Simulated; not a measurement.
C

```
C
1.0
     2.46658    0.00000    0.00000
    -1.23329    2.13612    0.00000
     0.00000    0.00000   28.99441
C
12
Cartesian
  1.2333 0.7120 17.3291
  1.2333 0.7120 2.8319
  1.2333 0.7120 11.6653
  1.2333 0.7120 26.1625
  0.0000 0.0000 7.2518
  0.0000 1.4241 26.1625
  0.0000 0.0000 21.7490
  1.2333 0.7120 7.2518
  0.0000 1.4241 11.6653
  0.0000 1.4241 21.7490
  0.0000 1.4241 2.8319
  0.0000 1.4241 17.3291
```

Space group P6₃/mmc; a cell that goes back to a database of computed crystals (as listed there, or changed since), not necessarily the ambient phase.

These are results of DFT PBE, scalar-relativistic, plane waves, PAW, not measurements.

Q: Predict the valence pseudo-density and electron localisation function between the atoms.

A: C–C (1.42 Å): the density is about 2 e/Å³ at the midpoint; the ELF peaks at about 0.95 between the atoms.

Q: Does the calculation make it a metal, or give it a gap?

A: It is gapless in this calculation (a metal or semimetal).

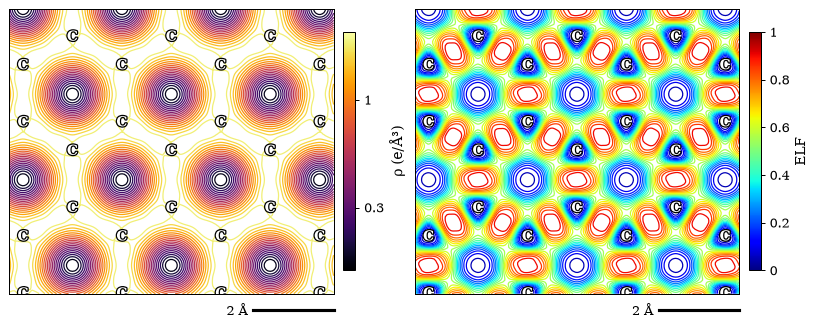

Computed valence pseudo-density and electron localisation function on the (001) plane of the conventional cell, in this order. 

Run time: a run of the PBE cell relaxation behind this (12 atoms in its input) needed 8.3 min (wall time) on 4 threads of Intel Xeon at 2.5 GHz (Skylake/Cascade Lake), with a peak memory of 0.7 GiB. The host was shared, and the program was a development build.
